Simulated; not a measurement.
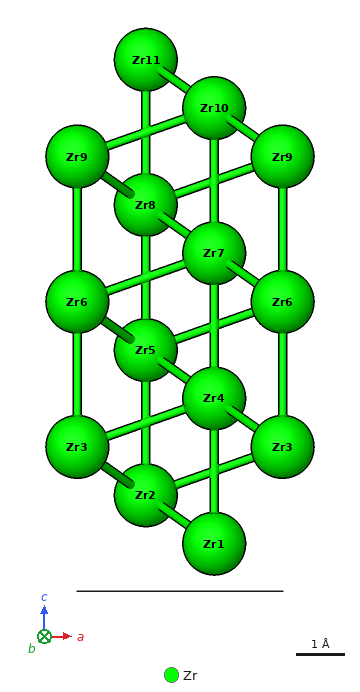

The starting point is a (1 1 1) slab of Zr as cut from the relaxed bulk. Style: ball-and-stick. Shown: the cell of the calculation, outlined in the plane, without the vacuum, along the b axis.

Level of theory: DFT PBEsol, scalar-relativistic, plane waves, PAW. (plane-wave cutoff 420 eV; occupations gaussian; smearing width 0.1 eV; no spin polarisation) The k-mesh is chosen for each cell (9×9×33, 9×9×1).

Change: The atoms of the slab are relaxed at the bulk's in-plane cell.

**Predict the response.**

The surface energy (mean of the two faces) falls from 2.12 to 1.73 J/m². The top spacing, between the Zr and Zr planes, goes from 1.02 to 1.26 Å (+24.0 %), the bottom one (Zr to Zr) from 1.02 to 1.26 Å (+24.0 %). The work function of the top face goes from 3.33 to 3.20 eV. The cell doesn't change. The largest moves relative to the structure's centre, 0.48 Å, are those of Zr3 and Zr9. Zr9 goes along the normal (+c). Some distances before and after: Zr–Zr 3.049 → 2.866 to 3.525 Å, Zr–Zr 3.521 → 3.253 to 3.293 Å.

The changed structure in the same view:

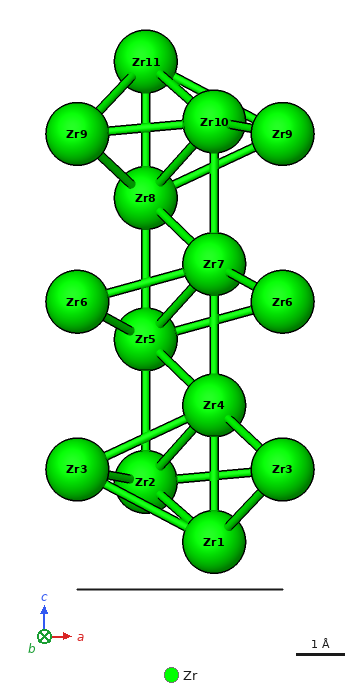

Wall-clock times, where recorded: PBEsol single point (2 runs), 6 to 36 s each; PBEsol relaxation (11 atoms), 4.4 min. They ran on one thread (processor not recorded). Each time covers all that its run computed. The program was a development build.
